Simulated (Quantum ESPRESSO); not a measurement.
# Run report: MnHg, fields calculation (part 3 of 3)

The same run, continued: MnHg (P1, 4 atoms in the cell); Kohn-Sham DFT of a periodic cell, PBEsol with D2, DFT+U, GBRV 1.5 PBE, spin-polarised (Quantum ESPRESSO 7.5); cutoff 612.26 eV, 4×6×2 k-mesh, fermi-dirac of 0.2 eV, collinear spins. The structure derives from an entry of the Crystallography Open Database.

Geometry of the input (Å; fractional positions):
```
4.0379  0.2094  -0.0553
0.2094  2.7312  -0.1619
-0.1114  -0.3263  7.2242
Mn 0.5025  0.5055  0.2457
Mn 0.5017  0.4963  0.7518
Hg 0.0037  0.9983  0.9988
Hg 0.9921  0.9999  0.5037
```

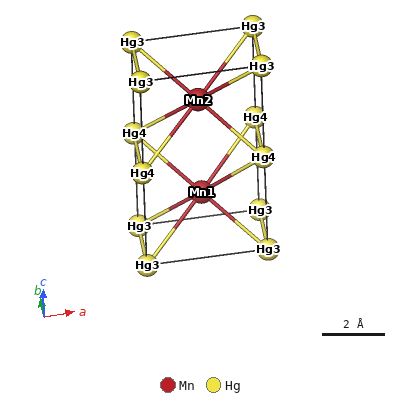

*The input geometry (ball-and-stick view of the cell of the calculation, seen at an oblique angle; atoms are numbered from 1 in the order of the input). An atom can appear more than once, as a periodic image.*

## What the program printed, continued
```
   -70.1236 -70.1145 -38.9563 -38.9491 -38.8665 -38.8564 -38.8424 -38.8355
     4.1986   4.2982   4.3688   4.4251   4.6162   4.6771   4.7265   4.7552
     5.7142   5.7871   5.8518   5.8669   6.2522   6.2793   6.2938   6.3244
     6.8077   6.8207   7.0920   7.1164  11.9929  12.1214  13.2886  13.3106
    13.6194  13.7196  16.3852  16.4473  17.8591  18.0532  19.8203  19.9632

 ------ SPIN DOWN ----------

          k = 0.0000 0.0000 0.0000 (  2733 PWs)   bands (ev):

   -65.0270 -65.0252 -33.8737 -33.8718 -33.8607 -33.8559 -33.8122 -33.8113
     3.1730   3.5781   4.2577   4.9711   5.0930   5.1621   5.4509   6.3010
     6.3106   6.3792   6.4138   7.1628   8.1632  13.7417  13.8547  13.9964
    14.2439  15.2862  16.0434  16.1641  16.4129  16.5330  16.6381  16.6625
    16.7411  18.6578  19.3846  19.7928  19.9604  21.1723  22.2807  25.0789

          k =-0.0030-0.0164-0.2807 (  2738 PWs)   bands (ev):

   -65.0268 -65.0251 -33.8729 -33.8723 -33.8592 -33.8578 -33.8121 -33.8114
     3.3944   3.4772   4.6818   4.7947   5.2585   5.2731   5.3392   5.3536
     6.3036   6.3341   6.3762   6.3962  11.6249  11.6949  13.7575  13.8725
    14.2877  14.3384  15.9943  16.1171  16.5674  16.5832  16.6593  16.7007
    17.1043  17.1779  19.4254  19.4416  22.6616  22.9458  23.3644  23.4854

          k =-0.0127 0.2484 0.0110 (  2726 PWs)   bands (ev):

   -65.0240 -65.0223 -33.8697 -33.8678 -33.8567 -33.8519 -33.8510 -33.8501
     4.0833   4.4073   4.5906   5.0879   5.2072   5.2453   5.5140   5.6072
     5.8162   5.8946   5.9767   7.3617   9.2267  14.0450  14.3783  14.4397
    14.7578  15.3134  15.5956  16.1311  16.1621  16.2169  16.5487  16.8820
    17.7649  18.8249  19.3504  20.2842  20.5890  21.5038  21.6047  22.5107

          k =-0.0157 0.2320-0.2696 (  2721 PWs)   bands (ev):

   -65.0240 -65.0223 -33.8688 -33.8683 -33.8552 -33.8537 -33.8509 -33.8501
     4.2801   4.3584   4.8944   5.0503   5.2875   5.3288   5.4031   5.4659
     5.8156   5.8942   5.9866   6.0841  11.9568  12.6022  14.2116  14.3376
    14.6313  14.8232  15.9155  16.0159  16.1556  16.1794  16.5428  16.6135
    17.4984  17.9007  19.6255  19.6758  21.7825  22.6702  22.8767  23.7624

          k =-0.0255 0.4968 0.0220 (  2720 PWs)   bands (ev):

   -65.0161 -65.0144 -33.9307 -33.9298 -33.8617 -33.8601 -33.8485 -33.8442
     4.7051   4.9893   5.0762   5.1164   5.3573   5.3609   5.3803   5.4976
     5.6943   6.1268   6.6863   8.5923  11.2944  14.0989  14.1558  14.9717
    15.0882  15.5303  15.5393  15.5925  15.8376  16.0316  16.6881  17.1252
    18.4090  18.5922  19.4394  19.7932  20.7478  21.0614  21.3761  22.3748

          k =-0.0284 0.4804-0.2586 (  2719 PWs)   bands (ev):

   -65.0161 -65.0144 -33.9306 -33.9299 -33.8610 -33.8605 -33.8472 -33.8458
     4.8576   4.9359   4.9966   5.0787   5.3776   5.4705   5.4962   5.5713
     5.7285   5.8072   7.0719   7.5340  13.1538  14.0314  14.2816  14.6527
    14.7480  14.8695  15.7301  15.8342  15.8742  16.0423  16.6908  17.3191
    17.6814  17.7219  19.0364  19.4284  21.0603  21.3291  22.0225  22.1748

          k = 0.0382-0.7452-0.0331 (  2698 PWs)   bands (ev):

   -65.0114 -65.0096 -33.9713 -33.9704 -33.8578 -33.8564 -33.8445 -33.8404
     4.3678   4.6501   4.7378   4.8506   5.4419   5.4649   5.6291   5.7496
     5.7789   6.6552  10.0010  10.7884  11.8116  11.9948  13.2950  14.0381
    14.7522  15.2410  15.6132  15.7815  15.9734  16.0822  16.7292  17.2811
    17.8358  19.2054  19.3464  19.4452  20.3836  21.3237  22.2840  22.8848

          k = 0.0352-0.7616-0.3137 (  2688 PWs)   bands (ev):

   -65.0114 -65.0097 -33.9711 -33.9705 -33.8571 -33.8567 -33.8433 -33.8419
     4.5683   4.6427   4.6544   4.7391   5.5408   5.5621   5.6211   5.6443
     6.0518   6.1384  10.6803  10.7210  11.3287  11.3360  14.2269  14.2742
    14.6883  14.7938  15.8512  15.9048  15.9961  16.0070  17.2863  17.3483
    18.1018  18.2128  19.6553  19.7411  20.8290  20.9612  21.0884  21.2422

          k = 0.2514-0.0191 0.0030 (  2729 PWs)   bands (ev):

   -65.0269 -65.0252 -33.8741 -33.8725 -33.8609 -33.8560 -33.8121 -33.8113
     3.3781   3.6066   4.6085   4.9030   5.1776   5.4159   5.4498   6.2950
     6.3031   6.3691   6.4160   7.3746   9.0232  10.3644  12.2967  13.7730
    14.4197  15.0187  15.8505  16.4657  16.5755  16.5829  16.6746  16.7252
    17.0976  17.2971  18.0490  21.1745  23.0637  23.6809  24.2466  24.3515

          k = 0.2484-0.0355-0.2776 (  2733 PWs)   bands (ev):

   -65.0268 -65.0252 -33.8734 -33.8728 -33.8593 -33.8579 -33.8121 -33.8113
     3.4805   3.5566   4.9720   5.0187   5.3074   5.3810   5.5186   5.6103
     6.2963   6.3310   6.3700   6.3949  10.9011  11.1247  12.2587  12.3729
    14.3925  14.5280  16.3263  16.4057  16.5231  16.6197  16.6363  16.6473
    16.7194  16.7299  19.3545  19.7797  22.9209  23.1634  26.0893  26.3688

          k = 0.2387 0.2293 0.0140 (  2723 PWs)   bands (ev):

   -65.0240 -65.0223 -33.8701 -33.8684 -33.8568 -33.8521 -33.8509 -33.8501
     4.2559   4.4259   4.7756   5.0630   5.1958   5.4493   5.4752   5.6470
     5.8380   5.9167   5.9710   7.5888   9.8030  11.4468  13.1625  14.3956
    14.8769  15.4044  15.8862  16.1147  16.2326  16.4160  16.5159  16.5721
    17.5033  17.9443  18.4847  20.9227  22.9573  23.0033  23.9887  24.4961

          k = 0.2357 0.2129-0.2666 (  2727 PWs)   bands (ev):

   -65.0240 -65.0223 -33.8693 -33.8688 -33.8553 -33.8539 -33.8509 -33.8502
     4.3279   4.4002   5.1016   5.1359   5.3402   5.4035   5.4120   5.5577
     5.8354   5.8775   6.1095   6.2339  11.8735  12.0637  12.6334  13.1862
    14.9772  15.0001  15.9937  16.0340  16.1159  16.1950  16.6706  16.7709
    17.0766  17.1213  20.2373  20.5057  22.5668  22.6265  23.4111  24.1497

          k = 0.2259 0.4777 0.0251 (  2720 PWs)   bands (ev):

   -65.0160 -65.0143 -33.9306 -33.9298 -33.8621 -33.8605 -33.8487 -33.8443
     4.7567   4.8149   4.9714   5.1261   5.3052   5.3559   5.6132   5.6390
     5.7107   6.1421   6.9230   8.8023  11.5570  13.1453  14.1018  14.8165
    15.2147  15.2962  15.6875  15.8561  16.1327  16.2683  16.6874  16.9855
    17.9519  18.0457  19.5519  19.9605  20.0321  20.7994  21.4849  22.2605

          k = 0.2229 0.4613-0.2556 (  2720 PWs)   bands (ev):

   -65.0161 -65.0144 -33.9305 -33.9299 -33.8614 -33.8609 -33.8473 -33.8459
     4.8340   4.8765   4.9654   4.9975   5.4161   5.4923   5.5742   5.6522
     5.7837   5.8589   7.2807   7.7732  13.4532  13.5282  13.6584  14.4007
    14.8994  15.2056  15.8753  15.8983  15.9912  16.0071  16.5783  16.7808
    17.8812  18.4387  18.5341  18.9080  20.6719  21.6625  21.7888  22.5163

          k = 0.2896-0.7642-0.0301 (  2714 PWs)   bands (ev):

   -65.0113 -65.0095 -33.9712 -33.9704 -33.8582 -33.8568 -33.8448 -33.8405
     4.4121   4.5212   4.6447   4.8471   5.3902   5.4877   5.6967   5.8160
     5.9878   6.7098  10.5221  11.2086  11.9398  12.3944  13.2923  13.4669
    15.0418  15.1111  15.6669  15.9145  16.0785  16.1333  16.7455  16.8024
    16.8872  17.8970  18.7595  19.3940  19.9724  20.1957  21.1438  21.5584

          k = 0.2866-0.7807-0.3107 (  2705 PWs)   bands (ev):

   -65.0113 -65.0096 -33.9711 -33.9705 -33.8575 -33.8571 -33.8434 -33.8420
     4.5249   4.5811   4.6450   4.6807   5.4984   5.5770   5.6784   5.7513
     6.1716   6.2715  10.7978  11.2911  11.5596  12.0061  13.6307  13.7323
    14.8446  15.4780  15.7231  15.9548  16.0540  16.1696  16.6753  16.9722
    17.0501  17.5175  18.8376  19.4135  20.1541  20.6549  20.8513  21.1617

          k = 0.2768-0.5159-0.0190 (  2715 PWs)   bands (ev):

   -65.0160 -65.0143 -33.9306 -33.9298 -33.8621 -33.8608 -33.8487 -33.8443
     4.7476   4.8440   4.9855   5.1405   5.2526   5.3779   5.6372   5.6908
     5.7663   6.1353   7.3303   9.1630  11.9363  11.9995  13.6504  14.1256
    15.1176  15.1842  15.6476  15.9081  15.9639  16.2859  16.5039  16.7199
    16.8824  17.7000  17.8256  19.2334  21.0802  21.3941  23.1503  23.3678

          k = 0.2739-0.5323-0.2997 (  2713 PWs)   bands (ev):

   -65.0160 -65.0143 -33.9305 -33.9299 -33.8615 -33.8610 -33.8473 -33.8459
     4.8435   4.8877   4.9802   4.9998   5.3979   5.4781   5.6192   5.7000
     5.7861   5.8675   7.7270   8.1597  12.4725  12.8688  13.7362  14.2670
    14.5440  14.8844  15.5037  15.8020  15.9903  16.0301  16.4876  16.6423
    17.7946  18.0023  18.0998  18.8466  19.7169  21.2969  22.0821  23.9007

          k = 0.2641-0.2675-0.0080 (  2744 PWs)   bands (ev):

   -65.0240 -65.0223 -33.8701 -33.8687 -33.8568 -33.8521 -33.8510 -33.8502
     4.2925   4.4234   4.9102   4.9700   5.3480   5.4962   5.5851   5.6872
     5.8109   5.9102   5.9782   7.7038  10.0851  10.6677  12.6698  14.2213
    14.6552  15.1162  15.7754  16.2093  16.2516  16.3888  16.5416  16.6055
    17.1528  17.3937  19.1168  20.8897  22.3432  22.9219  23.5761  23.9439

          k = 0.2611-0.2839-0.2887 (  2732 PWs)   bands (ev):

   -65.0240 -65.0223 -33.8694 -33.8689 -33.8554 -33.8539 -33.8509 -33.8502
     4.3322   4.4037   5.0847   5.1552   5.3784   5.4689   5.6046   5.7098
     5.8204   5.8579   6.1637   6.3066  11.2120  11.5625  12.7095  13.1608
    14.6409  15.0164  15.9998  16.0379  16.0956  16.1964  16.6216  16.7188
    17.0546  17.2644  19.3146  20.2362  21.4092  22.7225  24.2037  24.2619

          k =-0.5028 0.0382-0.0060 (  2726 PWs)   bands (ev):

   -65.0268 -65.0250 -33.8745 -33.8733 -33.8610 -33.8562 -33.8121 -33.8113
     3.5018   3.6319   4.7039   4.8937   5.3835   5.8138   6.2434   6.2991
     6.3276   6.4054   6.4339   7.6540   8.0355  10.2524  10.3920  12.5975
    14.3200  14.6824  15.9226  16.2019  16.5271  16.5377  16.6380  16.6867
    16.7184  16.9644  20.4484  21.1162  22.0564  22.9777  26.5134  27.0652

          k =-0.5058 0.0218-0.2867 (  2730 PWs)   bands (ev):

   -65.0269 -65.0252 -33.8739 -33.8735 -33.8595 -33.8580 -33.8121 -33.8113
     3.5398   3.6113   4.9412   5.0222   5.4104   5.4904   6.2579   6.3247
     6.3374   6.3870   6.6109   6.7143   8.6904   8.8264  13.0622  13.1273
    13.9510  13.9735  16.0804  16.1175  16.5737  16.5769  16.6752  16.7090
    17.3567  17.4653  17.7062  17.8665  26.8407  26.8928  27.0726  27.3843

          k =-0.5155 0.2866 0.0050 (  2734 PWs)   bands (ev):

   -65.0240 -65.0223 -33.8705 -33.8692 -33.8570 -33.8522 -33.8509 -33.8501
     4.3479   4.4403   4.8599   5.0414   5.4174   5.5766   5.6790   5.7248
     5.9168   5.9710   6.5476   8.3014   8.7535  11.0377  11.1457  13.1879
    14.7096  15.1329  16.0310  16.2123  16.2394  16.3244  16.5785  16.5871
    16.6471  16.9434  20.6161  21.7783  21.9507  23.1749  23.3764  23.7490

          k =-0.5185 0.2702-0.2757 (  2730 PWs)   bands (ev):

   -65.0240 -65.0223 -33.8699 -33.8694 -33.8555 -33.8540 -33.8509 -33.8502
     4.3609   4.4305   5.0328   5.1413   5.4229   5.5359   5.6525   5.7279
     5.8633   5.9122   6.8921   7.0777   9.5039   9.7783  13.4216  13.8716
    14.3640  14.5241  16.1353  16.1775  16.2338  16.2764  16.4158  16.4690
    17.3372  17.7219  18.0359  18.6073  22.4709  23.8936  25.5906  26.2421

          k =-0.5282 0.5349 0.0160 (  2725 PWs)   bands (ev):

   -65.0160 -65.0143 -33.9306 -33.9298 -33.8625 -33.8612 -33.8489 -33.8444
     4.7107   4.8087   4.8971   5.1377   5.1806   5.3728   5.5765   5.9073
     5.9712   6.1471   7.8853   9.6675  10.8061  12.3661  12.4113  14.7802
    14.8940  15.5447  15.7389  15.9042  16.1717  16.2325  16.3462  16.6865
    17.1116  17.4633  18.1903  19.5443  20.6577  21.2885  21.8944  22.5593

          k =-0.5312 0.5185-0.2646 (  2715 PWs)   bands (ev):

   -65.0159 -65.0142 -33.9305 -33.9299 -33.8619 -33.8615 -33.8475 -33.8461
     4.7520   4.8387   4.9431   5.0166   5.3279   5.4185   5.6800   5.7650
     5.9358   6.0143   8.2470   8.6916  11.2564  11.6414  14.1493  14.4310
    15.0977  15.3445  15.7571  15.8126  16.2475  16.3229  16.4240  16.4837
    17.0509  18.2398  18.4733  19.1930  19.6111  20.2979  21.0833  21.8413

          k =-0.4646-0.7070-0.0391 (  2716 PWs)   bands (ev):

   -65.0111 -65.0094 -33.9711 -33.9703 -33.8586 -33.8572 -33.8450 -33.8406
     4.3830   4.4570   4.5552   4.8429   5.3410   5.4936   5.6338   6.0157
     6.2962   6.8052  11.2620  11.5409  12.2219  12.8350  12.9373  13.4225
    13.7015  15.0300  15.5532  16.0817  16.2027  16.4010  16.5174  16.7185
    17.2201  17.7177  18.7611  18.8128  19.0258  19.4268  19.7601  20.6553

          k =-0.4676-0.7234-0.3198 (  2712 PWs)   bands (ev):

   -65.0112 -65.0095 -33.9710 -33.9704 -33.8580 -33.8576 -33.8436 -33.8422
     4.4233   4.5137   4.6207   4.6926   5.4399   5.5158   5.7638   5.8355
     6.4069   6.4875  11.5858  11.6018  12.0732  12.1089  13.0153  13.1361
    15.1326  15.1863  15.9536  15.9900  16.2081  16.2343  16.3916  16.4360
    16.8241  16.8479  18.8790  18.9084  19.2978  19.4674  20.9697  21.1744

     the Fermi energy is    13.0651 ev

!    total energy              =    -636.65474883 Ry
     estimated scf accuracy    <          2.3E-10 Ry
     smearing contrib. (-TS)   =      -0.01427418 Ry
     internal energy E=F+TS    =    -636.64047465 Ry

     The total energy is F=E-TS. E is the sum of the following terms:
     one-electron contribution =    -258.60475891 Ry
     hartree contribution      =     163.88780078 Ry
     xc contribution           =    -130.28766861 Ry
     ewald contribution        =    -411.55609301 Ry
     Dispersion Correction     =      -0.18906119 Ry
     Hubbard energy            =       0.10930629 Ry

     total magnetization       =     9.57 Bohr mag/cell
     absolute magnetization    =     9.87 Bohr mag/cell

     convergence has been achieved in  14 iterations

     negative rho (up, down):  0.000E+00 8.573E-04

     Forces acting on atoms (cartesian axes, Ry/au):

     atom    1 type  1   force =    -0.00245914   -0.00019985    0.00484637
     atom    2 type  1   force =    -0.00193695    0.00087698   -0.00103221
     atom    3 type  2   force =    -0.00036764    0.00030926    0.00320651
     atom    4 type  2   force =     0.00476373   -0.00098639   -0.00702067

     Total force =     0.010892     Total SCF correction =     0.000024

     Computing stress (Cartesian axis) and pressure

     negative rho (up, down):  0.000E+00 8.573E-04
          total   stress  (Ry/bohr**3)                   (kbar)     P=       46.28
  -0.00010917  -0.00004243  -0.00004251          -16.06       -6.24       -6.25
  -0.00004243   0.00106848   0.00002416           -6.24      157.18        3.55
  -0.00004251   0.00002416  -0.00001546           -6.25        3.55       -2.27

=------------------------------------------------------------------------------=
   JOB DONE.
=------------------------------------------------------------------------------=
```

## File pp_density.out
```
This program is part of the open-source Quantum ESPRESSO suite
     for quantum simulation of materials; please cite
         "P. Giannozzi et al., J. Phys.:Condens. Matter 21 395502 (2009);
         "P. Giannozzi et al., J. Phys.:Condens. Matter 29 465901 (2017);
         "P. Giannozzi et al., J. Chem. Phys. 152 154105 (2020);
          URL
     in publications or presentations arising from this work. More details at

     ./tmp/pwscf.save/

     IMPORTANT: XC functional enforced from input :
     Exchange-correlation= PBESOL
                           (   1   4  10   8   0   0   0)
     Any further DFT definition will be discarded
     Please, verify this is what you really want

     G-vector sticks info
     --------------------
     sticks:   dense  smooth     PW     G-vecs:    dense   smooth      PW
     Sum        1129     563    179                61611    21741    3755

     Using Slab Decomposition

     Check: negative core charge=   -0.000008

     negative rho (up, down):  0.000E+00 8.573E-04

     Calling punch_plot, plot_num =   0
     Writing data to file  density.dat
     Reading data from file  density.dat

     Writing data to be plotted to file density.cube
     Plot Type: 3D                     Output format: Gaussian cube

=------------------------------------------------------------------------------=
   JOB DONE.
=------------------------------------------------------------------------------=
```

## File pp_potential.out
```
This program is part of the open-source Quantum ESPRESSO suite
     for quantum simulation of materials; please cite
         "P. Giannozzi et al., J. Phys.:Condens. Matter 21 395502 (2009);
         "P. Giannozzi et al., J. Phys.:Condens. Matter 29 465901 (2017);
         "P. Giannozzi et al., J. Chem. Phys. 152 154105 (2020);
          URL
     in publications or presentations arising from this work. More details at

     ./tmp/pwscf.save/

     IMPORTANT: XC functional enforced from input :
     Exchange-correlation= PBESOL
                           (   1   4  10   8   0   0   0)
     Any further DFT definition will be discarded
     Please, verify this is what you really want

     G-vector sticks info
     --------------------
     sticks:   dense  smooth     PW     G-vecs:    dense   smooth      PW
     Sum        1129     563    179                61611    21741    3755

     Using Slab Decomposition

     Check: negative core charge=   -0.000008

     negative rho (up, down):  0.000E+00 8.573E-04

     Calling punch_plot, plot_num =  11
     Writing data to file  potential.dat
     Reading data from file  potential.dat

     Writing data to be plotted to file potential.cube
     Plot Type: 3D                     Output format: Gaussian cube

=------------------------------------------------------------------------------=
   JOB DONE.
=------------------------------------------------------------------------------=
```

## File pp_spin.out
```
This program is part of the open-source Quantum ESPRESSO suite
     for quantum simulation of materials; please cite
         "P. Giannozzi et al., J. Phys.:Condens. Matter 21 395502 (2009);
         "P. Giannozzi et al., J. Phys.:Condens. Matter 29 465901 (2017);
         "P. Giannozzi et al., J. Chem. Phys. 152 154105 (2020);
          URL
     in publications or presentations arising from this work. More details at

     ./tmp/pwscf.save/

     IMPORTANT: XC functional enforced from input :
     Exchange-correlation= PBESOL
                           (   1   4  10   8   0   0   0)
     Any further DFT definition will be discarded
     Please, verify this is what you really want

     G-vector sticks info
     --------------------
     sticks:   dense  smooth     PW     G-vecs:    dense   smooth      PW
     Sum        1129     563    179                61611    21741    3755

     Using Slab Decomposition

     Check: negative core charge=   -0.000008

     negative rho (up, down):  0.000E+00 8.573E-04

     Calling punch_plot, plot_num =   6
     Writing data to file  spin.dat
     Reading data from file  spin.dat

     Writing data to be plotted to file spin.cube
     Plot Type: 3D                     Output format: Gaussian cube

=------------------------------------------------------------------------------=
   JOB DONE.
=------------------------------------------------------------------------------=
```

## Results in brief

```tsv
quantity	value
outcome	converged
space group (tolerance 0.01 Å)	P1 (1)
electrons treated	54
free energy	−8662.1291 eV
Fermi energy	13.065 eV
gap on the k-point mesh	none (metallic)
net moment of the cell	9.57 μB
integrated absolute moment	9.87 μB
pressure	4.63 GPa
largest force (length of the vector)	0.220 eV/Å
hardware	1 thread of Intel Xeon @ 2.50GHz (Skylake/Cascade Lake), 16 GiB of memory available, shared host
wall time	3.1 min
peak memory	0.38 GiB
```

## Notes

Further notes kept with the run: potentials made for another functional; D2 scale of PBE kept for another functional. Notes on the run: negative rho. Points of doubt noted for this run: coarse mesh; d2 scale of pbe kept for another functional; potentials made for another functional. Spin–orbit coupling is left out, which matters for Hg.
